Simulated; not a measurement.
Te₂Mo

Input

```
crystal:
  lattice:
    - [3.560232814, 0.0, 0.0]
    - [-1.780116407, 3.0832520603, 0.0]
    - [0.0, 0.0, 17.52405782]
  atoms:
    - { symbol: Te, position: [0.3226325013, 0.6452650027, 0.901134545] }
    - { symbol: Te, position: [0.3226325013, 0.6452650027, 0.105423645] }
    - { symbol: Mo, position: [0.0, 0.0, 0.0] }
basis:
  ecutwfc: 420
kpoints:
  mp_grid: { grid: [12, 12, 2] }
hamiltonian:
  xc: lda
scf:
  occupations: { method: gaussian, width: 0.05 }
output:
  forces: true
  stress: true
  eigenvalues: true
  write_density: true
  write_potential: true
  elf: true
  volumetric_format: npy
```

Run with:

```sh
dft run input.yaml --threads 1 --pin off --max-ram 2560MiB --backend cpu --events-out ev --progress --plain --runs-dir out
```

Below, planes, directions and counts refer to the conventional cell (a = 6.17 Å, b = 3.56 Å, c = 17.52 Å, α = 90.00°, β = 90.00°, γ = 90.00°).

Space group Cm; a structure from a database of computed crystals, not necessarily the ambient phase; changed on purpose from its base cell (all Te atoms moved +0.087 Å, as atom 1 towards its neighbour atom 3 (Mo) at 2.726 A); not relaxed (largest force 1.5 eV/Å); computed without spin polarisation.

The calculation used an electronic-structure code, DFT LDA, scalar-relativistic, plane waves, PAW.

Q: What can the converged valence pseudo-density and electron localisation function tell about the bonding?

A: Te–Mo (2.64 Å): the density is about 0.52 e/Å³ at the midpoint; the ELF is about 0.55 at the midpoint.
Te–Mo (2.71 Å): the density is about 0.46 e/Å³ at the midpoint; the ELF is about 0.55 at the midpoint.

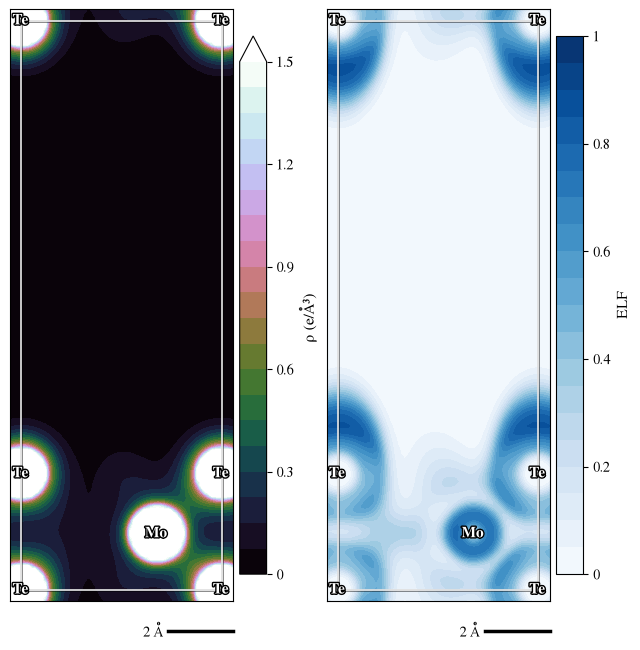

Computed valence pseudo-density and electron localisation function on the (010) plane of the conventional cell, in this order. 

In a PAW calculation such maps are meaningful between the atoms, not at the nuclei.

Timing: the LDA single point behind this (3 atoms in its input) took 64 s on one thread of AMD EPYC (Zen 3), with a peak memory of 0.62 GiB. The host was shared with other jobs. The program was a development build.
